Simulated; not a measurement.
Geometry relaxation, with input and output: ZrO (part 2 of 2)

ZrO (P4/nmm, 4 atoms in the cell); DFT PBEsol, scalar-relativistic, plane waves, PAW, no spin polarisation; cutoff 420 eV, 6×6×4 k-mesh, Gaussian smearing of 0.1 eV. The structure was made by swapping elements on the sites of another compound; it need not be a known phase. It belongs to a series of runs on one base structure; here: Sn -> Zr on all its sites, cell and atoms relaxed.

Geometry of the input (Å; fractional positions):
```
4.2293  0.0000  0.0000
0.0000  4.2293  0.0000
0.0000  0.0000  5.2831
Zr 0.0000  0.5000  0.2424
Zr 0.5000  0.0000  0.7576
O  0.5000  0.5000  0.0000
O  0.0000  0.0000  0.0000
```

Output, continued
```
SCF iter   1: F=—  HF=-9383.723813 eV  |F-HF|=—  |Δ(HF+E_count)|=         —  Δρ=6.45e-4  dr2=3.45e-5  ethr=1.02e-7  ⟨swp⟩=3.1  Hψ=4669  notcnv=0
preconditioner: auto → Kerker (q_TF=auto, 2.489 Å⁻¹)  [metal: Δε(μ)=0.032 eV  Ē_g=9.536 eV  σ=0.100 eV  W_gap=0.18  n_scr=18 (ndim 8)  ℏωp=21.0 eV  f_vac=0.000  D(μ)=2.48/eV (n_scr^D=20)]
SCF iter   2: F=—  HF=-9383.723844 eV  |F-HF|=—  |Δ(HF+E_count)|=   3.13e-5  Δρ=3.18e-4  dr2=1.07e-5  ethr=9.59e-8  ⟨swp⟩=2.0  Hψ=904  notcnv=0
SCF iter   3: F=—  HF=-9383.723854 eV  |F-HF|=—  |Δ(HF+E_count)|=   9.54e-6  Δρ=1.15e-4  dr2=9.92e-7  ethr=2.96e-8  ⟨swp⟩=2.0  Hψ=805  notcnv=0
SCF iter   4: F=—  HF=-9383.723855 eV  |F-HF|=—  |Δ(HF+E_count)|=   1.16e-6  Δρ=4.12e-6  dr2=1.50e-8  ethr=2.75e-9  ⟨swp⟩=2.0  Hψ=900  notcnv=0
SCF iter   5: F=-9383.723855 eV  HF=-9383.723855 eV  |F-HF|=1.02e-9  |Δ(HF+E_count)|=   1.57e-9  Δρ=9.79e-7  dr2=1.58e-9  ethr=1.11e-11  ⟨swp⟩=4.0  Hψ=2125  notcnv=0
SCF 8 converged in 5 iterations: F = -9383.723855 eV  dr2 = 1.58e-9
relax step   8: F+E_penalty+E_count = -9383.72385511 eV  Δ(F+E_penalty+E_count) = +1.219e-2 eV  max|allowed force component| = 1.196e-2 eV/Å  Δτ_max = 0.0000 Å  P = -0.546 GPa  Ω = 62.476 Å³  stress off target by 5.46e-1 GPa  SCF on the basis re-selected at this cell (its energy is not comparable with the rows above)  (5 SCF iters)
basis re-selected at this cell: Δ(F+E_penalty+E_count) = +1.219e-2 eV, ΔP = -0.398 GPa vs the last step (what re-selecting the basis moved, of the pressure what is left beyond the Pulay correction that the steps carried, after the strain that the cell walked since its last selection, with what the two solves' SCF thresholds leave and, on support functions, any second-order correction that the steps lacked; it is no measure of the basis error at this ecutwfc). The dense FFT grid was sized anew with the basis: this SCF ran on 25×25×36 points, the steps before it on 30×30×36, so part of this shift can come from that change (see relax.cell in the input reference). This SCF's stress stands 5.46e-1 GPa from its target on what of the cell is left free (relax.cell.stress_tol is 5.00e-1 GPa) and its largest allowed force component is 1.20e-2 eV/Å (relax.f_tol is 5.00e-2 eV/Å): not within both, so this SCF does not close the relaxation
Crystal: 4 atoms, lattice volume = 62.209 Å³
Basis set: ecut = 420 eV, 1189 PW (Γ), exchange–correlation on 50×50×72 points (8 copies of the dense FFT grid, shifted against one another)
iter 1 solved again at ethr=3.71e-7 eV; its pass at ethr=3.10e-3 eV (dr2=1.34e-4 eV) is discarded
SCF iter   1: F=—  HF=-9383.725064 eV  |F-HF|=—  |Δ(HF+E_count)|=         —  Δρ=3.29e-4  dr2=1.27e-4  ethr=3.71e-7  ⟨swp⟩=2.1  Hψ=3540  notcnv=0
preconditioner: auto → Kerker (q_TF=auto, 2.491 Å⁻¹)  [metal: Δε(μ)=0.027 eV  Ē_g=9.541 eV  σ=0.100 eV  W_gap=0.15  n_scr=18 (ndim 8)  ℏωp=21.1 eV  f_vac=0.000  D(μ)=2.46/eV (n_scr^D=20)]
SCF iter   2: F=—  HF=-9383.725047 eV  |F-HF|=—  |Δ(HF+E_count)|=   1.72e-5  Δρ=1.93e-4  dr2=5.42e-5  ethr=3.51e-7  ⟨swp⟩=1.0  Hψ=660  notcnv=0
SCF iter   3: F=—  HF=-9383.725032 eV  |F-HF|=—  |Δ(HF+E_count)|=   1.49e-5  Δρ=1.04e-4  dr2=1.18e-5  ethr=1.51e-7  ⟨swp⟩=2.3  Hψ=988  notcnv=0
SCF iter   4: F=—  HF=-9383.725029 eV  |F-HF|=—  |Δ(HF+E_count)|=   2.74e-6  Δρ=4.03e-5  dr2=1.01e-6  ethr=3.28e-8  ⟨swp⟩=2.0  Hψ=887  notcnv=0
SCF iter   5: F=-9383.725029 eV  HF=-9383.725029 eV  |F-HF|=1.82e-9  |Δ(HF+E_count)|=   2.47e-7  Δρ=6.72e-6  dr2=1.74e-8  ethr=1.11e-9  ⟨swp⟩=5.0  Hψ=2667  notcnv=0
SCF 9 converged in 5 iterations: F = -9383.725029 eV  dr2 = 1.74e-8
relax step   9: F+E_penalty+E_count = -9383.72502862 eV  Δ(F+E_penalty+E_count) = -1.174e-3 eV  max|allowed force component| = 5.254e-4 eV/Å  Δτ_max = 0.0030 Å  P = -0.000 GPa  Ω = 62.209 Å³  energy of the carried Pulay correction = +6.824e-4 eV  (5 SCF iters, dr2 threshold 4.00e-7 eV, accepted)
Basis set: ecut = 420 eV, 1189 PW (Γ), exchange–correlation on 48×48×72 points (8 copies of the dense FFT grid, shifted against one another)
iter 1 solved again at ethr=1.68e-8 eV; its pass at ethr=3.10e-3 eV (dr2=6.03e-6 eV) is discarded
SCF iter   1: F=—  HF=-9383.724224 eV  |F-HF|=—  |Δ(HF+E_count)|=         —  Δρ=3.53e-5  dr2=1.19e-7  ethr=1.68e-8  ⟨swp⟩=3.7  Hψ=4859  notcnv=0
preconditioner: auto → Kerker (q_TF=auto, 2.491 Å⁻¹)  [metal: Δε(μ)=0.026 eV  Ē_g=9.545 eV  σ=0.100 eV  W_gap=0.15  n_scr=18 (ndim 8)  ℏωp=21.1 eV  f_vac=0.000  D(μ)=2.47/eV (n_scr^D=20)]
SCF iter   2: F=—  HF=-9383.724226 eV  |F-HF|=—  |Δ(HF+E_count)|=   1.72e-6  Δρ=1.72e-5  dr2=3.38e-8  ethr=3.31e-10  ⟨swp⟩=2.0  Hψ=932  notcnv=0
SCF iter   3: F=-9383.724226 eV  HF=-9383.724226 eV  |F-HF|=2.36e-11  |Δ(HF+E_count)|=   2.47e-8  Δρ=4.81e-6  dr2=3.78e-9  ethr=1.11e-11  ⟨swp⟩=3.1  Hψ=2713  notcnv=0
SCF 10 converged in 3 iterations: F = -9383.724226 eV  dr2 = 3.78e-9
relax step  10: F+E_penalty+E_count = -9383.72422570 eV  Δ(F+E_penalty+E_count) = +8.029e-4 eV  max|allowed force component| = 2.867e-4 eV/Å  Δτ_max = 0.0000 Å  P = -0.017 GPa  Ω = 62.209 Å³  stress off target by 2.85e-2 GPa  SCF on the basis re-selected at this cell (its energy is not comparable with the rows above)  (3 SCF iters)
```

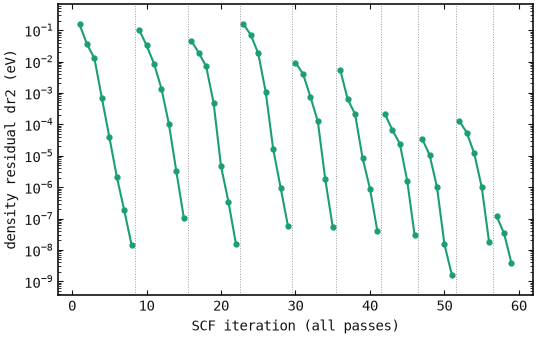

Fig. 1: Convergence of the self-consistent field: density residual dr2 against the SCF iteration. The dotted lines part the SCF passes of the relaxation: geometry steps, rejected trials and re-solves on a re-selected basis. The 10 passes take 3 to 8 iterations each, 59 in all.

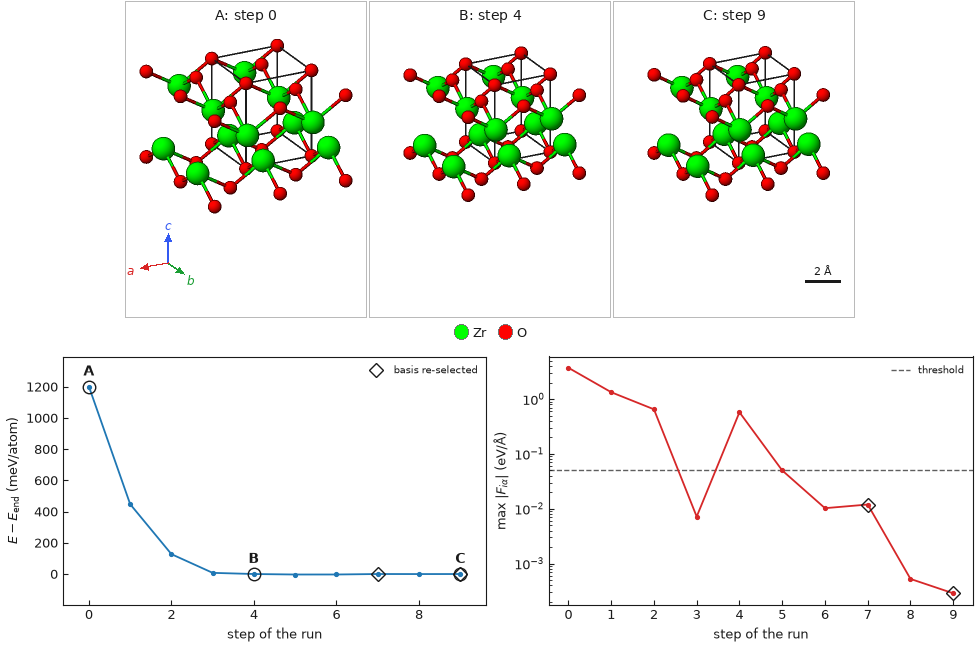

Fig. 2: Frames of the relaxation (ball-and-stick view of the cell of the calculation, repeated 2 × 2 × 1, seen at an oblique angle) above the curves, on which the letters mark them (the first geometry is step 0 here and step 1 in the log).

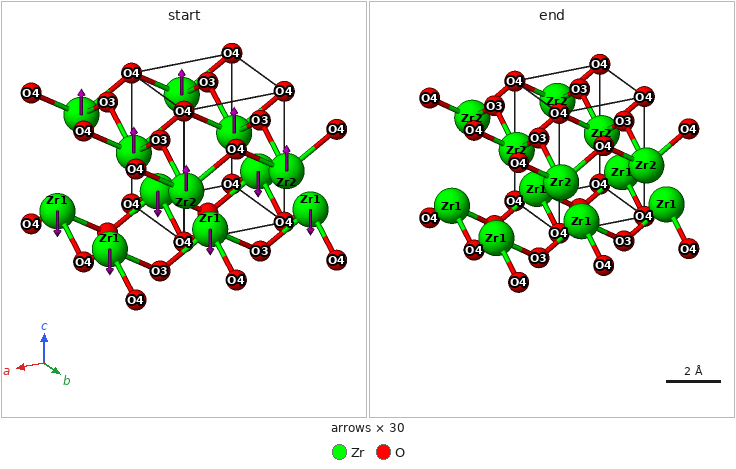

Fig. 3: Before (left) and after (right) the relaxation, at one scale (ball-and-stick view of the cell of the calculation, repeated 2 × 2 × 1, seen at an oblique angle). The pink arrows give the displacements (without the part carried along by the change of the cell), magnified 30 times. The largest moves relative to the cell, 0.035 Å, are those of Zr1 and Zr2. O stays in place. Cell: a = b 4.229 → 3.587 Å (−15.2 %), c 5.283 → 4.835 Å (−8.5 %). Volume −34.2 %. Among the contacts that change: Zr1–O3 2.472 → 2.123 Å. Among the angles that change: O3–Zr1–O3 117.6° → 115.3°, Zr1–O3–Zr1 117.6° → 115.3°. The space group stays P4/nmm (No. 129). The energy falls by 1202 meV per atom in 7 geometry steps. Largest force component: 3.7 eV/Å at the start, 0.00029 eV/Å at the end. The pressure goes from −29.96 to −0.02 GPa. The energy change given includes the shifts at the re-selections in mid-walk, which come without any move. A last SCF at the same geometry on a re-selected plane-wave basis shifts the energy by +0.2 meV per atom. (Atoms are counted from 1 in the order of the input.)

```
basis re-selected at this cell: Δ(F+E_penalty+E_count) = +8.029e-4 eV, ΔP = -0.016 GPa vs the last step (what re-selecting the basis moved, of the pressure what is left beyond the Pulay correction that the steps carried, after the strain that the cell walked since its last selection, with what the two solves' SCF thresholds leave and, on support functions, any second-order correction that the steps lacked; it is no measure of the basis error at this ecutwfc). The dense FFT grid was sized anew with the basis: this SCF ran on 24×24×36 points, the steps before it on 25×25×36, so part of this shift can come from that change (see relax.cell in the input reference). This SCF's stress stands 2.85e-2 GPa from its target on what of the cell is left free (relax.cell.stress_tol is 5.00e-1 GPa) and its largest allowed force component is 2.87e-4 eV/Å (relax.f_tol is 5.00e-2 eV/Å): within both
SCF converged after 3 iterations
Free energy (F): -9383.724226 eV
Harris-Foulkes:  -9383.724226 eV  (|F-HF|=2.36e-11)
Internal energy: -9383.711862 eV  (E = F + TS)
E sigma→0 (E₀):  -9383.718044 eV
Entropy (-TS):   -0.012364 eV (-3.091 meV/atom)
Fermi energy:    12.871946 eV
--- Per-component energies (eV) ---
  E_band       = -234.850293
  E_kinetic    = 1018.281386
  E_local      = -2322.965290  (includes V_loc(G=0)·N_el)
  E_nonlocal   = 255.162275
  E_hartree    = 808.272772
  E_xc         = -467.554689
  E_vxc        = -568.895131  (∫ρ·V_xc dr)
  E_paw        = -6103.807886  (= ΣΔE_a)
  E_vpaw       = -232.985396  (= ΣTr[D̂ρ^β])
  E_aug_tail   = 0.005029  (compensation charges beyond the density's cutoff)
  E_ewald      = -2571.507476
  E_core_change = 0.402017  (= ΣΔE_core)
  E_smearing   = -0.012364  (= −TS)
  E_closure    = 0.000000  (closes the sum)
  Σ components = -9383.724226   (vs F -9383.724226, Δ=0.00e0)
--- Forces (eV/Å), atoms counted from 1 ---
  atom   1  Zr     0.00000000     0.00000000    -0.00028674
  atom   2  Zr     0.00000000     0.00000000     0.00028674
  atom   3  O      0.00000000     0.00000000    -0.00000000
  atom   4  O      0.00000000     0.00000000     0.00000000
  max |Σ_I F_I| component: 1.67e-16 eV/Å
--- Stress (GPa, compression-positive) ---
       -0.028483       0.000000       0.000000
        0.000000      -0.028483       0.000000
        0.000000       0.000000       0.006889
  P = ⅓ Tr σ = -0.0167 GPa (-0.167 kbar)
--- Band table (eV; the first three rows and the last of 30) ---
  k-point 0: bands = ["-37.0896", "-37.0000", "-15.6255", "-15.2381", "-15.2381", "-14.9960", "-14.9960", "-14.8028", "-7.4704", "-7.1241", "5.0552", "5.0587", "5.0587", "5.8272", "8.1627", "8.1627", "10.2028", "13.7903", "13.8159", "14.0454", "14.5925", "15.5672"]
  k-point 1: bands = ["-37.0813", "-37.0083", "-15.5798", "-15.2169", "-15.2169", "-15.0179", "-15.0179", "-14.8679", "-7.4298", "-7.1215", "4.9654", "5.0767", "5.0767", "5.7427", "8.0971", "8.0971", "10.7010", "13.4865", "13.9445", "14.4015", "15.1403", "15.3322"]
  k-point 2: bands = ["-37.0705", "-37.0191", "-15.5244", "-15.1894", "-15.1894", "-15.0461", "-15.0461", "-14.9425", "-7.3891", "-7.1189", "4.8781", "5.0959", "5.0959", "5.6637", "8.0314", "8.0314", "11.5478", "12.7339", "14.1705", "15.0282", "15.4240", "15.5183"]
  k-point 29: bands = ["-37.0120", "-37.0120", "-15.7952", "-15.7952", "-15.2276", "-15.2276", "-15.0319", "-15.0319", "-6.6778", "-6.6778", "4.8561", "4.8561", "7.4061", "7.4061", "8.0822", "8.0822", "11.9975", "11.9975", "12.5299", "12.5299", "14.9324", "14.9324"]
--- Relaxed structure (8 steps of the walk, 8 accepted, 2 SCFs on fresh bases) ---
  F+E_penalty+E_count = -9383.72422570 eV   max|allowed force component| = 2.867e-4 eV/Å   (the final SCF, on the basis selected at the relaxed cell)
  cell:  # Å, volume = 62.2087 Å³
    - [3.586808934752239, 4.2695049495425036e-33, 0.0]
    - [4.2695049495425036e-33, 3.586808934752239, 0.0]
    - [0.0, 0.0, 4.835422866342518]
  atoms:
    - { symbol: Zr, position: [3.3174844454840215e-35, 0.5, 0.23507401929218769] }
    - { symbol: Zr, position: [0.5, 3.557624070225569e-37, 0.764925980707812] }
    - { symbol: O, position: [0.5, 0.5, -4.104410349777508e-20] }
    - { symbol: O, position: [-3.1040270012705676e-35, -3.5576240702241464e-37, -4.10441034977755e-20] }
```

Trajectory as extended XYZ (Å, eV, eV/Å), 10 frames, from step=1 to step=10
```
4
Lattice="4.2293 0.0000 0.0000 0.0000 4.2293 0.0000 0.0000 0.0000 5.2831" Properties=species:S:1:pos:R:3:forces:R:3 step=1 energy=-9378.91882 pressure_GPa=-29.96
Zr    0.0000    2.1147    1.2806    0.0000   0.0000  -3.7395
Zr    2.1147    0.0000    4.0025    0.0000   0.0000   3.7395
O     2.1147    2.1147    0.0000    0.0000   0.0000   0.0000
O     0.0000    0.0000    0.0000    0.0000   0.0000   0.0000
4
Lattice="4.0232 0.0000 0.0000 0.0000 4.0232 0.0000 0.0000 0.0000 5.1098" Properties=species:S:1:pos:R:3:forces:R:3 step=2 energy=-9381.93371 pressure_GPa=-23.04
Zr    0.0000    2.0116    1.0711    0.0000   0.0000  -1.3401
Zr    2.0116    0.0000    4.0387    0.0000   0.0000   1.3401
O     2.0116    2.0116    0.0000    0.0000   0.0000   0.0000
O     0.0000    0.0000    0.0000    0.0000   0.0000   0.0000
4
Lattice="3.8171 0.0000 0.0000 0.0000 3.8171 0.0000 0.0000 0.0000 4.9357" Properties=species:S:1:pos:R:3:forces:R:3 step=3 energy=-9383.21477 pressure_GPa=-10.72
Zr    0.0000    1.9085    1.0127    0.0000   0.0000   0.6533
Zr    1.9085    0.0000    3.9230    0.0000   0.0000  -0.6533
O     1.9085    1.9085    0.0000    0.0000   0.0000   0.0000
O     0.0000    0.0000    0.0000    0.0000   0.0000   0.0000
4
Lattice="3.6675 0.0000 0.0000 0.0000 3.6675 0.0000 0.0000 0.0000 4.6754" Properties=species:S:1:pos:R:3:forces:R:3 step=4 energy=-9383.69406 pressure_GPa=-0.84
Zr    0.0000    1.8337    1.0767    0.0000   0.0000  -0.0072
Zr    1.8337    0.0000    3.5987    0.0000   0.0000   0.0072
O     1.8337    1.8337    0.0000    0.0000   0.0000   0.0000
O     0.0000    0.0000    0.0000    0.0000   0.0000   0.0000
4
Lattice="3.5875 0.0000 0.0000 0.0000 3.5875 0.0000 0.0000 0.0000 4.8164" Properties=species:S:1:pos:R:3:forces:R:3 step=5 energy=-9383.72391 pressure_GPa=2.58
Zr    0.0000    1.7938    1.1123    0.0000   0.0000   0.5770
Zr    1.7938    0.0000    3.7041    0.0000   0.0000  -0.5770
O     1.7938    1.7938    0.0000    0.0000   0.0000   0.0000
O     0.0000    0.0000    0.0000    0.0000   0.0000   0.0000
4
Lattice="3.5876 0.0000 0.0000 0.0000 3.5876 0.0000 0.0000 0.0000 4.8344" Properties=species:S:1:pos:R:3:forces:R:3 step=6 energy=-9383.73648 pressure_GPa=0.23
Zr    0.0000    1.7938    1.1379    0.0000   0.0000  -0.0501
Zr    1.7938    0.0000    3.6965    0.0000   0.0000   0.0501
O     1.7938    1.7938    0.0000    0.0000   0.0000   0.0000
O     0.0000    0.0000    0.0000    0.0000   0.0000   0.0000
4
Lattice="3.5922 0.0000 0.0000 0.0000 3.5922 0.0000 0.0000 0.0000 4.8416" Properties=species:S:1:pos:R:3:forces:R:3 step=7 energy=-9383.73604 pressure_GPa=-0.15
Zr    0.0000    1.7961    1.1353    0.0000   0.0000   0.0103
Zr    1.7961    0.0000    3.7063    0.0000   0.0000  -0.0103
O     1.7961    1.7961    0.0000    0.0000   0.0000   0.0000
O     0.0000    0.0000    0.0000    0.0000   0.0000   0.0000
4
Lattice="3.5922 0.0000 0.0000 0.0000 3.5922 0.0000 0.0000 0.0000 4.8416" Properties=species:S:1:pos:R:3:forces:R:3 step=8 energy=-9383.72386 pressure_GPa=-0.55
Zr    0.0000    1.7961    1.1353    0.0000   0.0000   0.0120
Zr    1.7961    0.0000    3.7063    0.0000   0.0000  -0.0120
O     1.7961    1.7961    0.0000    0.0000   0.0000   0.0000
O     0.0000    0.0000    0.0000    0.0000   0.0000   0.0000
4
Lattice="3.5868 0.0000 0.0000 0.0000 3.5868 0.0000 0.0000 0.0000 4.8354" Properties=species:S:1:pos:R:3:forces:R:3 step=9 energy=-9383.72503 pressure_GPa=-0.00
Zr    0.0000    1.7934    1.1367    0.0000   0.0000  -0.0005
Zr    1.7934    0.0000    3.6987    0.0000   0.0000   0.0005
O     1.7934    1.7934    0.0000    0.0000   0.0000   0.0000
O     0.0000    0.0000    0.0000    0.0000   0.0000   0.0000
4
Lattice="3.5868 0.0000 0.0000 0.0000 3.5868 0.0000 0.0000 0.0000 4.8354" Properties=species:S:1:pos:R:3:forces:R:3 step=10 energy=-9383.72423 pressure_GPa=-0.02
Zr    0.0000    1.7934    1.1367    0.0000   0.0000  -0.0003
Zr    1.7934    0.0000    3.6987    0.0000   0.0000   0.0003
O     1.7934    1.7934    0.0000    0.0000   0.0000   0.0000
O     0.0000    0.0000    0.0000    0.0000   0.0000   0.0000
```

Results in brief

| quantity | value |
| --- | --- |
| outcome | converged |
| space group (tolerance 0.01 Å) | P4/nmm (129) |
| electrons treated | 36 |
| free energy | −9383.7242 eV |
| Fermi energy | 12.872 eV |
| gap on the k-point mesh | none (metallic) |
| pressure | −0.02 GPa |
| final volume | 62.21 Å³ |
| largest force (length of the vector) at the end | under 0.001 eV/Å |
| final cell | a = 3.587 Å, b = 3.587 Å, c = 4.835 Å, α = 90.00°, β = 90.00°, γ = 90.00° |
| hardware | 1 thread of Intel Xeon @ 2.50GHz (Skylake/Cascade Lake), 192 GiB of memory available, shared host |
| wall time | 48 s |
| peak memory | 0.44 GiB |
